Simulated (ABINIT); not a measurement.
## Run report: TaTi, geometry relaxation (part 1 of 3)

TaTi (2 atoms in the cell), computed with Kohn-Sham DFT of a periodic cell, LDA, JTH PAW LDA v2.0, no spin polarisation (ABINIT 10.8.3).

The structure derives from a Materials Project entry.

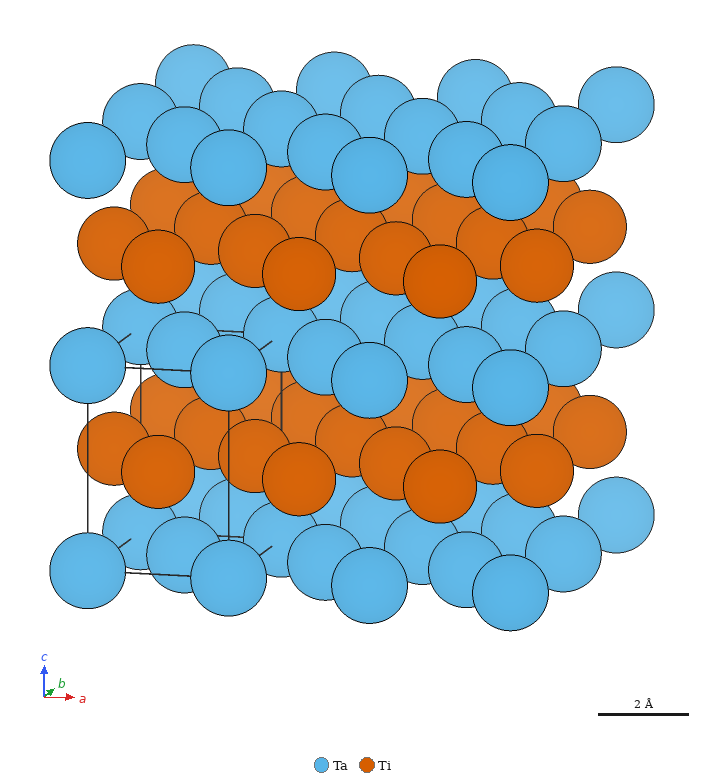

Fig. 1: The structure as given in the input (spheres-only view of the cell 2 times as large as that of the calculation, set on its symmetry axes, repeated 3 × 2 × 2, seen slightly off an axis). An atom can appear more than once, as a periodic image.

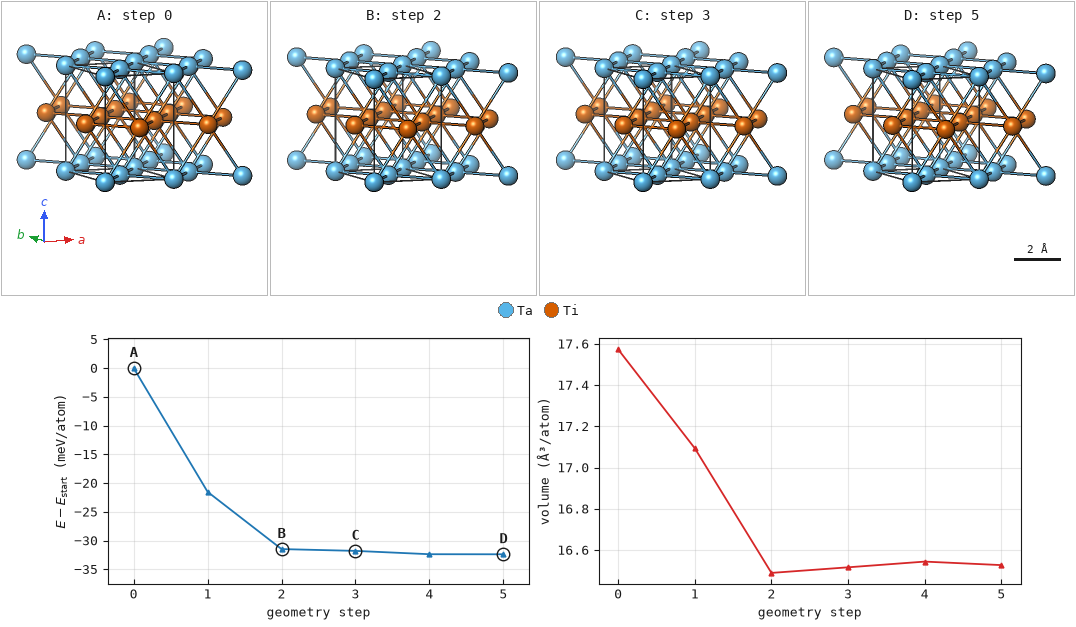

Fig. 2: Frames of the relaxation (ball-and-stick view of the cell 2 times as large as that of the calculation, set on its symmetry axes, repeated 2 × 2 × 1, seen slightly off an axis) above the curves, on which the letters mark them (steps are counted from 0).

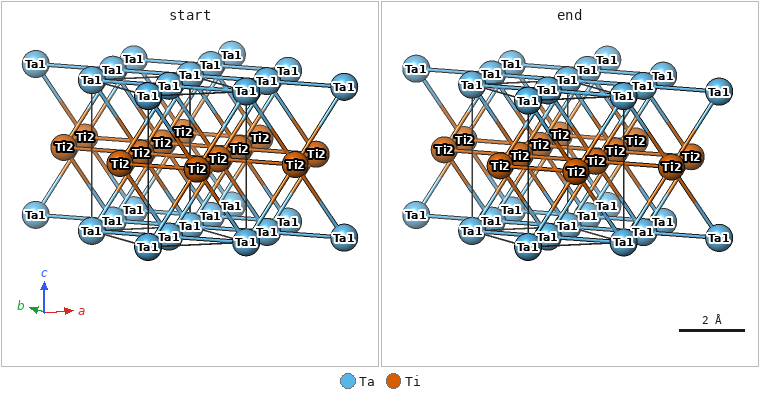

Fig. 3: Before (left) and after (right) the relaxation, at one scale (ball-and-stick view of the cell 2 times as large as that of the calculation, set on its symmetry axes, repeated 2 × 2 × 1, seen slightly off an axis). After 5 geometry steps the energy has fallen by 32.4 meV per atom. All forces vanish by symmetry, so only the cell relaxes. The atoms keep their places relative to the cell (all moves are under 0.005 Å). Cell: a 3.266 → 3.181 Å (−2.6 %), b 4.595 → 4.574 Å (−0.4 %), c 4.684 → 4.543 Å (−3.0 %). Volume −6.0 %. Distances before and after: Ta1–Ti2 2.855 → 2.773 Å, Ti2–Ti2 2.819 → 2.786 Å, Ta1–Ta1 2.819 → 2.786 Å. The space group stays Cmmm (No. 65). (Atoms are counted from 1 in the order of the input.)

These pictures come from the run below.

### The input
```
pp_dirpath "./"
pseudos "Ta.LDA_PW-JTH.xml, Ti.LDA_PW-JTH.xml"

acell 3*1.0 Angstrom
rprim
     1.6328756750    -2.2974926500     0.0000000000
     1.6328756750     2.2974926500     0.0000000000
     0.0000000000     0.0000000000     4.6841286900
ntypat 2
znucl 73 22
natom 2
typat 1 2
xcart
     0.0000000000     0.0000000000     0.0000000000
     1.6328756750     0.0000000000     2.3420643450 Angstrom
chkprim 0
chksymtnons 0
tolsym 1.0e-6

ecut 19.0
pawecutdg 38.0

kptopt 1
ngkpt 10 10 6
nshiftk 1
shiftk 0.0 0.0 0.0

ixc 7

nband 17
occopt 3
tsmear 0.05 eV

nstep 100
tolvrs 1.0e-9

iomode 3
prtwf 0
prtden 0
prteig 0
prtebands 0
enunit 1

ionmov 22
ntime 60
tolmxf 0.0002
optcell 2
dilatmx 1.08
ecutsm 0.5
```

Launch command:
```bash
abinit run.abi > log 2>&1
```

### Log
```
.Version 10.8.3 of ABINIT
 Symmetries : space group Cm m m (# 65); Bravais oC (1-face-center ortho.)
================================================================================
 Values of the parameters that define the memory need of the present run
     intxc =       0    ionmov =      22      iscf =      17    lmnmax =      18
     lnmax =       6     mgfft =      40  mpssoang =       3    mqgrid =    3001
     natom =       2  nloc_mem =       2    nspden =       1   nspinor =       1
    nsppol =       1      nsym =       8    n1xccc =       1    ntypat =       2
    occopt =       3   xclevel =       1
       mpw =        1202          nfft =       23040          nkpt =         124
 PAW method is used; the additional fine FFT grid is defined by:
   mgfftf=        54    nfftf =     55296
================================================================================
================================================================================

--------------------------------------------------------------------------------
------------- Echo of variables that govern the present computation ------------
--------------------------------------------------------------------------------
 -outvars: echo values of preprocessed input variables --------
            acell      1.8897261259E+00  1.8897261259E+00  1.8897261259E+00 Bohr
              amu      1.80947900E+02  4.78800000E+01
          chkprim           0
      chksymtnons           0
          dilatmx      1.08000000E+00
             ecut      1.90000000E+01 Hartree
           ecutsm      5.00000000E-01 Hartree
           enunit           1
           ionmov          22
                       outvar_i_n : Printing only first  50 k-points.
              ixc           7
                       outvar_i_n : Printing only first  50 k-points.
         kptrlatt       10    0    0      0   10    0      0    0    6
          kptrlen      5.31103222E+01
            natom           2
            nband          17
            ngfft          24      24      40
          ngfftdg          32      32      54
             nkpt         124
            nstep         100
             nsym           8
            ntime          60
           ntypat           2
                       prtocc : prtvol=0, do not print more k-points.
           occopt           3
          optcell           2
        pawecutdg      3.80000000E+01 Hartree
           prtden           0
        prtebands           0
           prteig           0
            prtwf           0
            rprim      1.6328756750E+00 -2.2974926500E+00  0.0000000000E+00
                       1.6328756750E+00  2.2974926500E+00  0.0000000000E+00
                       0.0000000000E+00  0.0000000000E+00  4.6841286900E+00
          spgroup          65
           tolmxf      2.00000000E-04
           tolsym      1.00000000E-06
           tolvrs      1.00000000E-09
           tsmear      1.83746611E-03 Hartree
            typat      1  2
           useylm           1
                       outvars : Printing only first  50 k-points.
           xangst      0.0000000000E+00  0.0000000000E+00  0.0000000000E+00
                       1.6328756750E+00  0.0000000000E+00  2.3420643450E+00
            xcart      0.0000000000E+00  0.0000000000E+00  0.0000000000E+00
                       3.0856878234E+00  0.0000000000E+00  4.4258601813E+00
             xred      0.0000000000E+00  0.0000000000E+00  0.0000000000E+00
                       5.0000000000E-01  5.0000000000E-01  5.0000000000E-01
            znucl       73.00000   22.00000

================================================================================

 chkinp: Checking input parameters for consistency.

================================================================================
== DATASET  1 ==================================================================

--- !DatasetInfo
iteration_state: {dtset: 1, }
dimensions: {natom: 2, nkpt: 124, mband: 17, nsppol: 1, nspinor: 1, nspden: 1, mpw: 1202, }
cutoff_energies: {ecut:  19.0, pawecutdg:  38.0, }
electrons: {nelect:   2.50000000E+01, charge:   0.00000000E+00, occopt:   3.00000000E+00, tsmear:   1.83746611E-03, }
meta: {optdriver: 0, ionmov: 22, optcell: 2, iscf: 17, paral_kgb: 0, }
...

 Exchange-correlation functional for the present dataset will be:
  LDA: Perdew-Wang 92 LSD fit to Ceperley-Alder data - ixc=7
  J.P.Perdew and Y.Wang, PRB 45, 13244 (1992)

 Real(R)+Recip(G) space primitive vectors, cartesian coordinates (Bohr,Bohr^-1):
 R(1)=  3.0856878 -4.3416319  0.0000000  G(1)=  0.1620384 -0.1151641  0.0000000
 R(2)=  3.0856878  4.3416319  0.0000000  G(2)=  0.1620384  0.1151641  0.0000000
 R(3)=  0.0000000  0.0000000  8.8517204  G(3)=  0.0000000  0.0000000  0.1129724
 Unit cell volume ucvol=  2.3717159E+02 bohr^3
 Angles (23,13,12)=  9.00000000E+01  9.00000000E+01  1.09195605E+02 degrees

 Coarse grid specifications (used for wave-functions):

 getcut: wavevector=  0.0000  0.0000  0.0000  ngfft=  24  24  40
         ecut(hartree)=     22.162   => boxcut(ratio)=   2.12624

 Fine grid specifications (used for densities):

 getcut: wavevector=  0.0000  0.0000  0.0000  ngfft=  32  32  54
         ecut(hartree)=     44.323   => boxcut(ratio)=   2.00491

--- Pseudopotential description ------------------------------------------------
- pspini: atom type   1  psp file is ./Ta.LDA_PW-JTH.xml
 Pseudopotential format is: paw10
 basis_size (lnmax)=  6 (lmn_size= 18), orbitals=   0   0   1   1   2   2
 Spheres core radius: rc_sph= 2.41973345
 Shapefunction is SIN type: shapef(r)=[sin(pi*r/rshp)/(pi*r/rshp)]**2
 Radius for shape functions =  2.11065461
 Compensation charge density is not taken into account in XC energy/potential

- pspini: atom type   2  psp file is ./Ti.LDA_PW-JTH.xml
 Pseudopotential format is: paw10
 basis_size (lnmax)=  6 (lmn_size= 18), orbitals=   0   0   1   1   2   2
 Spheres core radius: rc_sph= 2.30802695
 Shapefunction is BESSEL type: shapef(r,l)=aa(1,l)*jl(q(1,l)*r)+aa(2,l)*jl(q(2,l)*r)
 Radius for shape functions =  2.01037111
 Compensation charge density is not taken into account in XC energy/potential

   2.51344815E+03                                ecore*ucvol(ha*bohr**3)
--------------------------------------------------------------------------------

================================================================================

=== [ionmov=22] Limited-memory Broyden-Fletcher-Goldfarb-Shanno method
================================================================================

--- Iteration: ( 1/60) Internal Cycle: (1/1)
--------------------------------------------------------------------------------

---SELF-CONSISTENT-FIELD CONVERGENCE--------------------------------------------

--- !BeginCycle
iteration_state: {dtset: 1, itime: 1, icycle: 1, }
solver: {iscf: 17, nstep: 100, nline: 4, wfoptalg: 10, }
tolerances: {tolvrs: 1.00E-09, }
...

     iter   Etot(hartree)      deltaE(h)  residm     nres2
 ETOT  1  -115.70010881581    -1.157E+02 1.302E+01 6.672E+00
 ETOT  2  -117.97943267509    -2.279E+00 1.303E-01 2.751E+00
 ETOT  3  -117.96983977327     9.593E-03 1.314E-01 3.478E-01
 ETOT  4  -117.97309789202    -3.258E-03 1.383E-02 1.584E+00
 ETOT  5  -117.96910059464     3.997E-03 3.489E-02 2.097E-02
 ETOT  6  -117.96925999443    -1.594E-04 8.473E-03 5.687E-04
 ETOT  7  -117.96927457634    -1.458E-05 6.046E-03 1.205E-04
 ETOT  8  -117.96927457613     2.074E-10 3.035E-03 1.837E-05
 ETOT  9  -117.96927455757     1.857E-08 3.164E-03 2.626E-07
 ETOT 10  -117.96927456251    -4.940E-09 1.861E-03 1.028E-07
 ETOT 11  -117.96927456255    -4.187E-11 1.784E-03 3.670E-08
 ETOT 12  -117.96927456253     2.129E-11 9.284E-04 9.749E-09
 ETOT 13  -117.96927456251     1.552E-11 1.154E-03 3.883E-11

 At SCF step   13       nres2   =  3.88E-11 < tolvrs=  1.00E-09 =>converged.

 Cartesian components of stress tensor (hartree/bohr^3)
  sigma(1 1)=  3.15314588E-04  sigma(3 2)=  0.00000000E+00
  sigma(2 2)=  2.71621990E-04  sigma(3 1)=  0.00000000E+00
  sigma(3 3)=  3.30956772E-04  sigma(2 1)=  0.00000000E+00

--- !ResultsGS
iteration_state: {dtset: 1, itime: 1, icycle: 1, }
comment   : Summary of ground state results
lattice_vectors:
- [  3.0856878,  -4.3416319,   0.0000000, ]
- [  3.0856878,   4.3416319,   0.0000000, ]
- [  0.0000000,   0.0000000,   8.8517204, ]
lattice_lengths: [   5.32647,    5.32647,    8.85172, ]
lattice_angles: [ 90.000,  90.000, 109.196, ] # degrees, (23, 13, 12)
lattice_volume:   2.3717159E+02
convergence: {deltae:  1.552E-11, res2:  3.883E-11, residm:  1.154E-03, diffor: null, }
etotal    :  -1.17969275E+02
entropy   :   0.00000000E+00
fermie    :   1.52013198E-01
cartesian_stress_tensor: # hartree/bohr^3
- [  3.15314588E-04,   0.00000000E+00,   0.00000000E+00, ]
- [  0.00000000E+00,   2.71621990E-04,   0.00000000E+00, ]
- [  0.00000000E+00,   0.00000000E+00,   3.30956772E-04, ]
pressure_GPa:  -9.0018E+00
xred      :
- [  0.0000E+00,   0.0000E+00,   0.0000E+00, Ta]
- [  5.0000E-01,   5.0000E-01,   5.0000E-01, Ti]
cartesian_forces: # hartree/bohr
- [ -0.00000000E+00,  -0.00000000E+00,  -0.00000000E+00, ]
- [ -0.00000000E+00,  -0.00000000E+00,  -0.00000000E+00, ]
force_length_stats: {min:   0.00000000E+00, max:   0.00000000E+00, mean:   0.00000000E+00, }
...

 Integrated electronic density in atomic spheres:
 ------------------------------------------------
 Atom  Sphere_radius  Integrated_density
    1        2.41973         10.65774465
    2        2.30803         10.21315495

---OUTPUT-----------------------------------------------------------------------
```

Run time: the LDA cell relaxation behind this (2 atoms in its input) needed 6.3 min of wall time on one thread of Arm Neoverse V2. The host was shared, so the time is rough.
